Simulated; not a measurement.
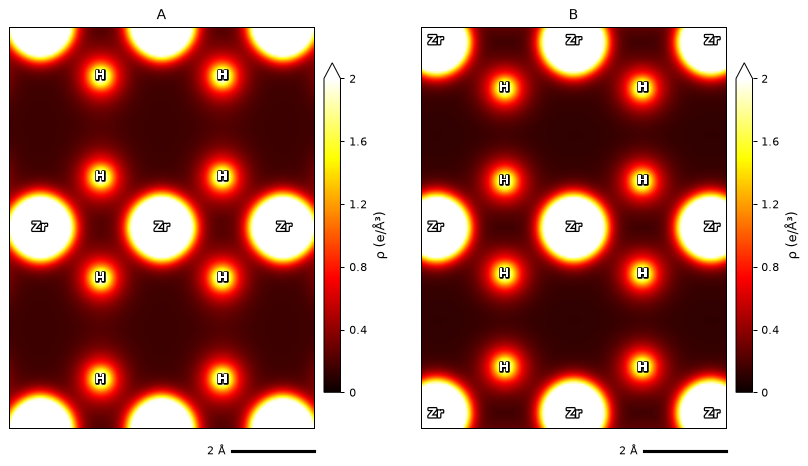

ZrH. The valence pseudo-density of two cells that differ in size and shape, on the (100) plane of each (indices in the axes of the calculation cell), at one length scale and on one colour scale: B has 12.9 Å³ an atom and A 11.0.

Space group P4₂/mmc.

The calculation used an electronic-structure code, DFT r2SCAN, scalar-relativistic, plane waves, PAW.

In a PAW calculation such maps are meaningful between the atoms, not at the nuclei.

What changes from the larger cell to the smaller?

From the larger cell to the smaller, the shortest Zr–H contact goes from 2.03 to 1.94 Å, and the density at its midpoint from 0.53 to 0.69 e/Å³; the pressure goes from 2.1 to 27 GPa.

Timing: of two timed runs behind this (r2SCAN single point), the shorter needed 12 s of wall time and the longer 21 s, on one thread of virtual AMD Turin (Zen 5). Shared hosts; development build.
